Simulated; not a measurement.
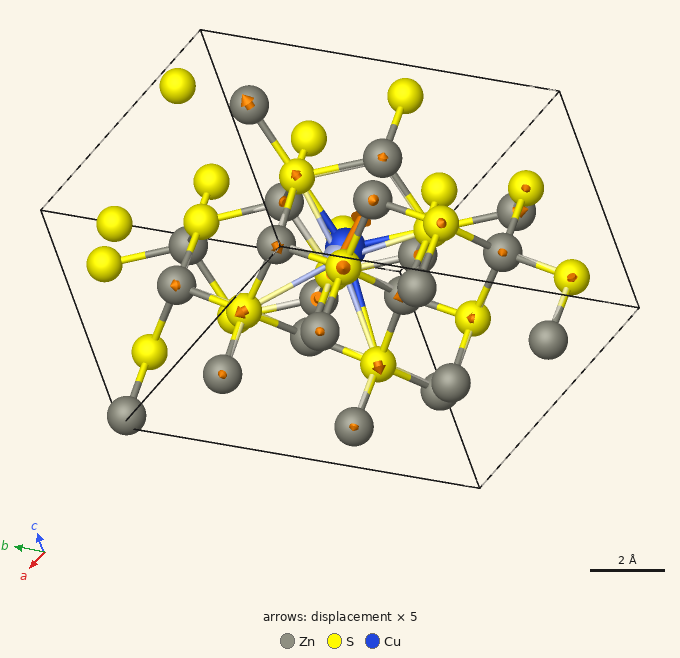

A relaxation of a defect cell of composition Zn21CuS21. The starting structure is drawn faded, the final one solid; orange arrows show the displacements, magnified 5 times.

The picture is a ball-and-stick view of the cell of the calculation, reduced to other axes (origin shifted), seen from a free direction. Lengths and directions refer to the drawn axes.

Case: Cu interstitial, charge +0, atoms relaxed at the host's cell.

The calculation used DFT PBE, scalar-relativistic, plane waves, PAW. (plane-wave cutoff 420 eV; k-point mesh 2 × 2 × 2; occupations gaussian; smearing width 0.01 eV; collinear spin; atoms relaxed in a fixed cell; force threshold 0.025 eV/Å; at most 45 steps)

Q: Describe the change and its energy.

A: The Cu atom moves most: 0.40 Å roughly along [−1 −1 3]. Largest moves by element: Cu 0.40 Å, Zn 0.09 Å, S 0.08 Å. The lattice vectors keep their values. Some distances before and after: Cu–S 2.929 → 3.321 Å, Cu–S 2.991 → 3.324 Å, Cu–Zn 2.492 → 2.691 Å, Cu–S 2.564 → 2.412 Å. Bond angles that change, for instance: S–Cu–S 99.1° → 109.4°, S–Cu–S 101.1° → 109.6°, Zn–S–Cu 171.3° → 179.7°. The energy falls by 0.227 eV per cell of the calculation in 4 accepted moves (5 points after the start). The largest force component goes from 0.46 to 0.0086 eV/Å. 1 step only repeated the SCF at the same geometry. The run took 11 min on 4 threads of Arm Neoverse V2, on a shared host, peak memory 5 GiB.
